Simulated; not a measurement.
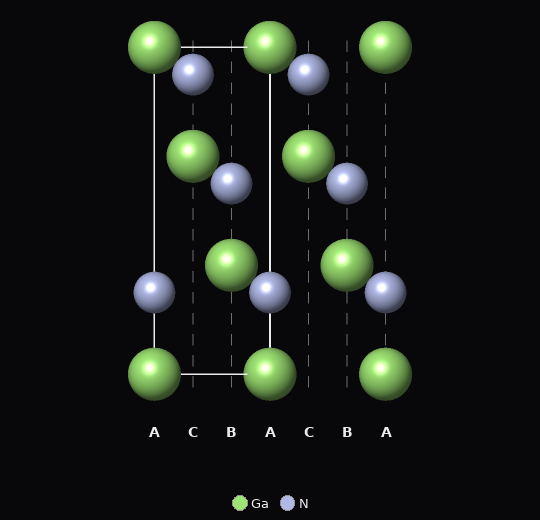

Projection along an edge of the hexagonal mesh, stacking direction [111] upwards. The dashed lines mark the three columns A (0, 0), B (1/3, 2/3) and C (2/3, 1/3). The box is the hexagonal cell of the face-centred cubic lattice. The sequence starts with the first layer at or above the cell's origin.

System GaN (space group F-43m, No. 216); source of the atomic positions: the input geometry of an electronic-structure calculation (not necessarily at equilibrium).

**Give the sequence of layers in one repeat, with element and column.**

Ga(A) – N(A) – Ga(B) – N(B) – Ga(C) – N(C) (six layers in 7.81 Å).

**How are the N layers alone stacked?**

N layers alone: ABC, the cubic close-packed type.

**Which positions between or in the N layers do the other atoms fill?**

Ga: three tetrahedral sites, counted in one hexagonal cell.

**What short polytype symbol fits?**

Polytype symbol 3C, the symbol of a tetrahedral polytype (number of double layers in the repeat and lattice).

Timing: the PBE single point behind this (16 atoms in its input) needed 2.2 s (wall time) on 4 threads (processor not recorded). Launch command: `dft run input.yaml --threads 4 --pin off --max-ram 5120MiB --backend cpu --events-out ev --progress --plain --runs-dir out`. The program was a development build.
